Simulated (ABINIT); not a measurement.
## Run report: TaAs, geometry relaxation (part 1 of 4)

The run: geometry relaxation of TaAs (I4₁md, 4 atoms in the cell). Method and program: Kohn-Sham DFT of a periodic cell, PBEsol, JTH PAW PBE v2.0, no spin polarisation (ABINIT 10.8.3).

The structure derives from a Materials Project entry.

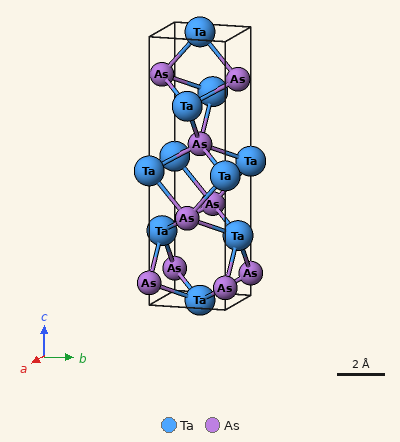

The starting structure (ball-and-stick view of the cell 2 times as large as that of the calculation, set on its symmetry axes, seen slightly off an axis). An atom can appear more than once, as a periodic image. Near neighbours in the periodic cell (some may lie outside the picture): Ta has 6 As at 2.61 to 2.62 Å; As has 6 Ta at 2.61 to 2.62 Å.

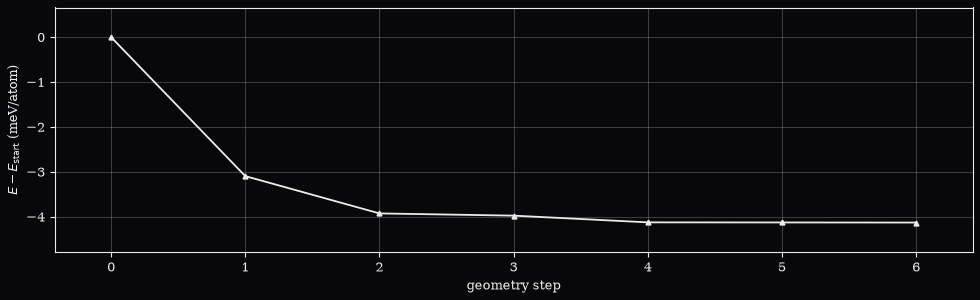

Progress of the relaxation, step by step (steps are counted from 0).

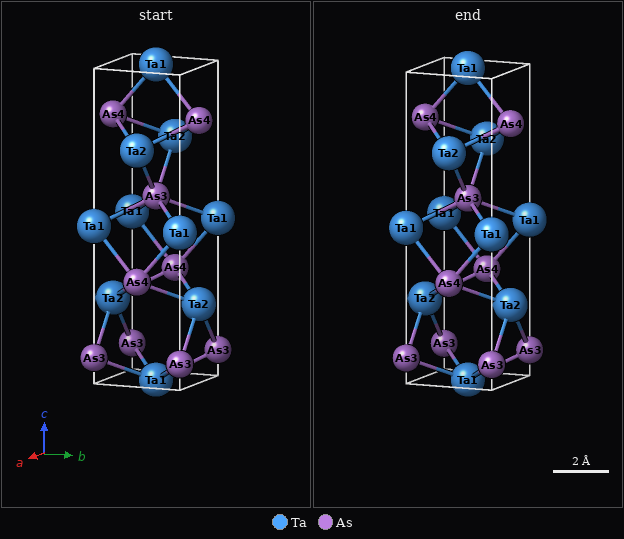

Before (left) and after (right) the relaxation, at one scale (ball-and-stick view of the cell 2 times as large as that of the calculation, set on its symmetry axes, seen slightly off an axis). After 6 geometry steps the energy has fallen by 4.1 meV per atom. The largest force component goes from 0.02 to 0.0002 eV/Å. The atoms keep their places relative to the cell (all moves are under 0.005 Å). The volume changes by −2.0 %, with a = b 3.444 → 3.430 Å (−0.4 %), c 11.736 → 11.597 Å (−1.2 %). Among the contacts that change: Ta1–As4 2.612 → 2.595 Å, Ta1–As3 2.621 → 2.605 Å. The space group stays I4_1md (No. 109). (Atoms are counted from 1 in the order of the input.)

The input that produced these results follows, with the program's output.

### Input
```
pp_dirpath "./"
pseudos "Ta.GGA_PBE-JTH.xml, As.GGA_PBE-JTH.xml"

acell 3*1.0
rprim
    -3.2537556923     3.2537556923    11.0888024185
     3.2537556923    -3.2537556923    11.0888024185
     3.2537556923     3.2537556923   -11.0888024185
ntypat 2
znucl 73 33
natom 4
typat 1 1 2 2
xred
     0.4999673000     0.4999673000     0.0000000000
     0.2499673000     0.7499673000     0.5000000000
     0.0826321200     0.0826321200     0.0000000000
     0.8326321200     0.3326321200     0.5000000000
chkprim 0
chksymtnons 0
tolsym 1.0e-6

ecut 19.0
pawecutdg 38.0
pawxcdev 0

kptopt 1
ngkpt 9 9 9
nshiftk 1
shiftk 0.0 0.0 0.0

ixc -116133

nband 34
occopt 3
tsmear 0.05 eV

nstep 100
tolvrs 1.0e-9

iomode 3
prtwf 0
prtden 0
prteig 0
prtebands 0

ionmov 2
ntime 60
tolmxf 0.0001
optcell 2
dilatmx 1.08
ecutsm 0.5
```

Launched with:
```bash
mpirun --bind-to none -np 4 abinit run.abi > log 2>&1
```

### The program's output
```
.Version 10.8.3 of ABINIT
 Symmetries : space group I4_1 m d (#109); Bravais tI (body-center tetrag.)
================================================================================
 Values of the parameters that define the memory need of the present run
     intxc =       0    ionmov =       2      iscf =      17    lmnmax =      18
     lnmax =       6     mgfft =      54  mpssoang =       3    mqgrid =    3001
     natom =       4  nloc_mem =       2    nspden =       1   nspinor =       1
    nsppol =       1      nsym =       8    n1xccc =       1    ntypat =       2
    occopt =       3   xclevel =       2
       mpw =        2362          nfft =      157464          nkpt =          75
Pmy_natom=         1
 PAW method is used; the additional fine FFT grid is defined by:
   mgfftf=        72    nfftf =    373248
================================================================================
================================================================================

--------------------------------------------------------------------------------
------------- Echo of variables that govern the present computation ------------
--------------------------------------------------------------------------------
 -outvars: echo values of preprocessed input variables --------
            acell      1.0000000000E+00  1.0000000000E+00  1.0000000000E+00 Bohr
              amu      1.80947900E+02  7.49215900E+01
          chkprim           0
      chksymtnons           0
          dilatmx      1.08000000E+00
             ecut      1.90000000E+01 Hartree
           ecutsm      5.00000000E-01 Hartree
           ionmov           2
                       outvar_i_n : Printing only first  50 k-points.
              ixc     -116133
                       outvar_i_n : Printing only first  50 k-points.
         kptrlatt        9    0    0      0    9    0      0    0    9
          kptrlen      5.85676025E+01
            natom           4
            nband          34
            ngfft          54      54      54
          ngfftdg          72      72      72
             nkpt          75
            nstep         100
             nsym           8
            ntime          60
           ntypat           2
                       prtocc : prtvol=0, do not print more k-points.
           occopt           3
          optcell           2
        pawecutdg      3.80000000E+01 Hartree
         pawxcdev           0
           prtden           0
        prtebands           0
           prteig           0
            prtwf           0
            rprim     -3.2537556923E+00  3.2537556923E+00  1.1088802419E+01
                       3.2537556923E+00 -3.2537556923E+00  1.1088802419E+01
                       3.2537556923E+00  3.2537556923E+00 -1.1088802419E+01
          spgroup         109
           tolmxf      1.00000000E-04
           tolsym      1.00000000E-06
           tolvrs      1.00000000E-09
           tsmear      1.83746611E-03 Hartree
            typat      1  1  2  2
           useylm           1
                       outvars : Printing only first  50 k-points.
           xangst      3.0363921758E-17  2.3446067420E-17  5.8675577687E+00
                       1.7218133610E+00 -1.6134315020E-16  2.9335870027E+00
                      -4.2223018235E-18  1.3115750421E-17  9.6976089767E-01
                      -4.3842205547E-17  1.7218133610E+00  3.9037316637E+00
            xcart      5.7379496231E-17  4.4306646154E-17  1.1088077211E+01
                       3.2537556923E+00 -3.0489436617E-16  5.5436760016E+00
                      -7.9789940673E-18  2.4785176231E-17  1.8325825042E+00
                      -8.2849761240E-17  3.2537556923E+00  7.3769837135E+00
             xred      4.9996730000E-01  4.9996730000E-01  1.5625964578E-17
                       2.4996730000E-01  7.4996730000E-01  5.0000000000E-01
                       8.2632120000E-02  8.2632120000E-02  2.5825820611E-18
                       8.3263212000E-01  3.3263212000E-01  5.0000000000E-01
            znucl       73.00000   33.00000

================================================================================

 chkinp: Checking input parameters for consistency.

================================================================================
== DATASET  1 ==================================================================

--- !DatasetInfo
iteration_state: {dtset: 1, }
dimensions: {natom: 4, nkpt: 75, mband: 34, nsppol: 1, nspinor: 1, nspden: 1, mpw: 2362, }
cutoff_energies: {ecut:  19.0, pawecutdg:  38.0, }
electrons: {nelect:   5.60000000E+01, charge:   0.00000000E+00, occopt:   3.00000000E+00, tsmear:   1.83746611E-03, }
meta: {optdriver: 0, ionmov: 2, optcell: 2, iscf: 17, paral_kgb: 0, }
...

 Real(R)+Recip(G) space primitive vectors, cartesian coordinates (Bohr,Bohr^-1):
 R(1)= -3.2537557  3.2537557 11.0888024  G(1)=  0.0000000  0.1536686  0.0450905
 R(2)=  3.2537557 -3.2537557 11.0888024  G(2)=  0.1536686  0.0000000  0.0450905
 R(3)=  3.2537557  3.2537557-11.0888024  G(3)=  0.1536686  0.1536686  0.0000000
 Unit cell volume ucvol=  4.6958533E+02 bohr^3
 Angles (23,13,12)=  1.48550184E+02  1.48550184E+02  4.50738359E+01 degrees

 Coarse grid specifications (used for wave-functions):

 getcut: wavevector=  0.0000  0.0000  0.0000  ngfft=  54  54  54
         ecut(hartree)=     22.162   => boxcut(ratio)=   2.12249

 Fine grid specifications (used for densities):

 getcut: wavevector=  0.0000  0.0000  0.0000  ngfft=  72  72  72
         ecut(hartree)=     44.323   => boxcut(ratio)=   2.00160

--- Pseudopotential description ------------------------------------------------
- pspini: atom type   1  psp file is ./Ta.GGA_PBE-JTH.xml
 Pseudopotential format is: paw10
 basis_size (lnmax)=  6 (lmn_size= 18), orbitals=   0   0   1   1   2   2
 Spheres core radius: rc_sph= 2.41973345
 Shapefunction is SIN type: shapef(r)=[sin(pi*r/rshp)/(pi*r/rshp)]**2
 Radius for shape functions =  2.11065461
 Compensation charge density is not taken into account in XC energy/potential

- pspini: atom type   2  psp file is ./As.GGA_PBE-JTH.xml
 Pseudopotential format is: paw10
 basis_size (lnmax)=  6 (lmn_size= 18), orbitals=   0   0   1   1   2   2
 Spheres core radius: rc_sph= 2.10391912
 Shapefunction is BESSEL type: shapef(r,l)=aa(1,l)*jl(q(1,l)*r)+aa(2,l)*jl(q(2,l)*r)
 Radius for shape functions =  1.70360438
 Compensation charge density is not taken into account in XC energy/potential

   1.12385454E+04                                ecore*ucvol(ha*bohr**3)
--------------------------------------------------------------------------------

================================================================================

=== [ionmov= 2] Broyden-Fletcher-Goldfarb-Shanno method (forces)
================================================================================

--- Iteration: ( 1/60) Internal Cycle: (1/1)
--------------------------------------------------------------------------------

---SELF-CONSISTENT-FIELD CONVERGENCE--------------------------------------------

--- !BeginCycle
iteration_state: {dtset: 1, itime: 1, icycle: 1, }
solver: {iscf: 17, nstep: 100, nline: 4, wfoptalg: 10, }
tolerances: {tolvrs: 1.00E-09, }
...

     iter   Etot(hartree)      deltaE(h)  residm     nres2
 ETOT  1  -339.86849305482    -3.399E+02 2.318E+01 3.030E+01
 ETOT  2  -345.93451548182    -6.066E+00 7.076E-02 6.245E+01
 ETOT  3  -345.86805986015     6.646E-02 4.772E-02 1.945E+01
 ETOT  4  -345.83359852699     3.446E-02 2.036E-02 1.480E+00
 ETOT  5  -345.83849975184    -4.901E-03 6.040E-03 1.543E+00
 ETOT  6  -345.83629700499     2.203E-03 4.086E-03 6.592E-02
 ETOT  7  -345.83661478200    -3.178E-04 4.596E-03 3.034E-03
 ETOT  8  -345.83673266663    -1.179E-04 2.355E-03 2.253E-02
 ETOT  9  -345.83669560081     3.707E-05 1.995E-03 5.767E-05
 ETOT 10  -345.83670596918    -1.037E-05 8.616E-04 8.853E-05
 ETOT 11  -345.83670628273    -3.136E-07 8.147E-04 1.294E-05
 ETOT 12  -345.83670634042    -5.769E-08 3.041E-04 3.521E-06
 ETOT 13  -345.83670635813    -1.772E-08 4.044E-04 8.249E-07
 ETOT 14  -345.83670635756     5.732E-10 1.466E-04 2.034E-07
 ETOT 15  -345.83670635760    -3.644E-11 1.800E-04 3.450E-08
 ETOT 16  -345.83670635759     8.924E-12 1.091E-04 8.304E-09
 ETOT 17  -345.83670635758     5.741E-12 8.808E-05 1.282E-10

 At SCF step   17       nres2   =  1.28E-10 < tolvrs=  1.00E-09 =>converged.

 Cartesian components of stress tensor (hartree/bohr^3)
  sigma(1 1)=  1.15205262E-04  sigma(3 2)=  0.00000000E+00
  sigma(2 2)=  1.15205262E-04  sigma(3 1)=  0.00000000E+00
  sigma(3 3)=  1.32830946E-04  sigma(2 1)=  0.00000000E+00

--- !ResultsGS
iteration_state: {dtset: 1, itime: 1, icycle: 1, }
comment   : Summary of ground state results
lattice_vectors:
- [ -3.2537557,   3.2537557,  11.0888024, ]
- [  3.2537557,  -3.2537557,  11.0888024, ]
- [  3.2537557,   3.2537557, -11.0888024, ]
lattice_lengths: [  12.00564,   12.00564,   12.00564, ]
lattice_angles: [148.550, 148.550,  45.074, ] # degrees, (23, 13, 12)
lattice_volume:   4.6958533E+02
convergence: {deltae:  5.741E-12, res2:  1.282E-10, residm:  8.808E-05, diffor: null, }
etotal    :  -3.45836706E+02
entropy   :   0.00000000E+00
fermie    :   1.87903338E-01
cartesian_stress_tensor: # hartree/bohr^3
- [  1.15205262E-04,   0.00000000E+00,   0.00000000E+00, ]
- [  0.00000000E+00,   1.15205262E-04,   0.00000000E+00, ]
- [  0.00000000E+00,   0.00000000E+00,   1.32830946E-04, ]
pressure_GPa:  -3.5623E+00
xred      :
- [  4.9997E-01,   4.9997E-01,   1.5626E-17, Ta]
- [  2.4997E-01,   7.4997E-01,   5.0000E-01, Ta]
- [  8.2632E-02,   8.2632E-02,   2.5826E-18, As]
- [  8.3263E-01,   3.3263E-01,   5.0000E-01, As]
cartesian_forces: # hartree/bohr
- [ -4.15136978E-20,  -1.44086435E-20,   3.90311237E-04, ]
- [ -4.15136978E-20,  -1.44086435E-20,   3.90311237E-04, ]
- [ -2.51294232E-20,  -1.06444586E-19,  -3.90311237E-04, ]
- [  1.08156819E-19,   1.35261873E-19,  -3.90311237E-04, ]
force_length_stats: {min:   3.90311237E-04, max:   3.90311237E-04, mean:   3.90311237E-04, }
...

 Integrated electronic density in atomic spheres:
 ------------------------------------------------
 Atom  Sphere_radius  Integrated_density
    1        2.41973         10.56289569
    2        2.41973         10.56289569
    3        2.10392         12.81826724
    4        2.10392         12.81826724

---OUTPUT-----------------------------------------------------------------------

 Cartesian coordinates (xcart) [bohr]
  5.73794962312935E-17  4.43066461542828E-17  1.10880772108218E+01
  3.25375569230000E+00 -3.04894366165431E-16  5.54367600157183E+00
 -7.97899406728325E-18  2.47851762314808E-17  1.83258250420356E+00
 -8.28497612404000E-17  3.25375569230000E+00  7.37698371345356E+00
 Reduced coordinates (xred)
  4.99967300000000E-01  4.99967300000000E-01  1.56259645778286E-17
  2.49967300000000E-01  7.49967300000000E-01  5.00000000000000E-01
  8.26321200000000E-02  8.26321200000000E-02  2.58258206108857E-18
  8.32632120000000E-01  3.32632120000000E-01  5.00000000000000E-01
 Cartesian forces (fcart) [Ha/bohr]; max,rms= 3.90311E-04 2.25346E-04 (free atoms)
 -4.15136978264766E-20 -1.44086435143390E-20  3.90311237314629E-04
 -4.15136978264766E-20 -1.44086435143390E-20  3.90311237314629E-04
 -2.51294232321367E-20 -1.06444586168549E-19 -3.90311237314629E-04
  1.08156818885090E-19  1.35261873197227E-19 -3.90311237314629E-04
 Gradient of E wrt nuclear positions in reduced coordinates (gred)
 -4.32808419230218E-03 -4.32808419230218E-03  4.32808419230218E-03
 -4.32808419230218E-03 -4.32808419230218E-03  4.32808419230218E-03
  4.32808419230219E-03  4.32808419230219E-03 -4.32808419230218E-03
  4.32808419230218E-03  4.32808419230218E-03 -4.32808419230219E-03
 Scale of Primitive Cell (acell) [bohr]
  1.00000000000000E+00  1.00000000000000E+00  1.00000000000000E+00
 Real space primitive translations (rprimd) [bohr]
 -3.25375569230000E+00  3.25375569230000E+00  1.10888024185000E+01
  3.25375569230000E+00 -3.25375569230000E+00  1.10888024185000E+01
  3.25375569230000E+00  3.25375569230000E+00 -1.10888024185000E+01
 Unitary Cell Volume (ucvol) [Bohr^3]=  4.69585327198166E+02
 Angles (23,13,12)= [degrees]
  1.48550183860189E+02  1.48550183860189E+02  4.50738359295019E+01
 Lengths [Bohr]
  1.20056399782303E+01  1.20056399782303E+01  1.20056399782303E+01
 Stress tensor in cartesian coordinates (strten) [Ha/bohr^3]
  1.15205261664683E-04  0.00000000000000E+00  0.00000000000000E+00
  0.00000000000000E+00  1.15205261664697E-04  0.00000000000000E+00
  0.00000000000000E+00  0.00000000000000E+00  1.32830945688042E-04
 Total energy (etotal) [Ha]= -3.45836706357581E+02

--- Iteration: ( 2/60) Internal Cycle: (1/1)
--------------------------------------------------------------------------------

---SELF-CONSISTENT-FIELD CONVERGENCE--------------------------------------------

--- !BeginCycle
iteration_state: {dtset: 1, itime: 2, icycle: 1, }
solver: {iscf: 17, nstep: 100, nline: 4, wfoptalg: 10, }
tolerances: {tolvrs: 1.00E-09, }
...

     iter   Etot(hartree)      deltaE(h)  residm     nres2
 ETOT  1  -345.84086630838    -3.458E+02 4.624E+04 2.860E+00
 ETOT  2  -345.83757054034     3.296E-03 1.425E+01 1.294E-01
 ETOT  3  -345.83719496432     3.756E-04 1.577E+00 3.556E-02
 ETOT  4  -345.83716013613     3.483E-05 1.265E+00 2.680E-03
 ETOT  5  -345.83716017884    -4.271E-08 9.743E-01 9.145E-05
 ETOT  6  -345.83716114051    -9.617E-07 1.085E-01 2.395E-05
 ETOT  7  -345.83716124908    -1.086E-07 1.102E-03 3.652E-06
 ETOT  8  -345.83716124930    -2.163E-10 5.159E-04 2.495E-07
 ETOT  9  -345.83716124981    -5.155E-10 3.220E-04 5.180E-08
 ETOT 10  -345.83716125018    -3.636E-10 9.503E-05 2.248E-08
 ETOT 11  -345.83716125053    -3.574E-10 1.360E-05 4.487E-09
 ETOT 12  -345.83716125055    -2.018E-11 2.027E-05 4.050E-10

 At SCF step   12       nres2   =  4.05E-10 < tolvrs=  1.00E-09 =>converged.

 Cartesian components of stress tensor (hartree/bohr^3)
  sigma(1 1)=  4.58671942E-05  sigma(3 2)=  0.00000000E+00
  sigma(2 2)=  4.58671942E-05  sigma(3 1)=  0.00000000E+00
  sigma(3 3)=  7.08061718E-05  sigma(2 1)=  0.00000000E+00
```
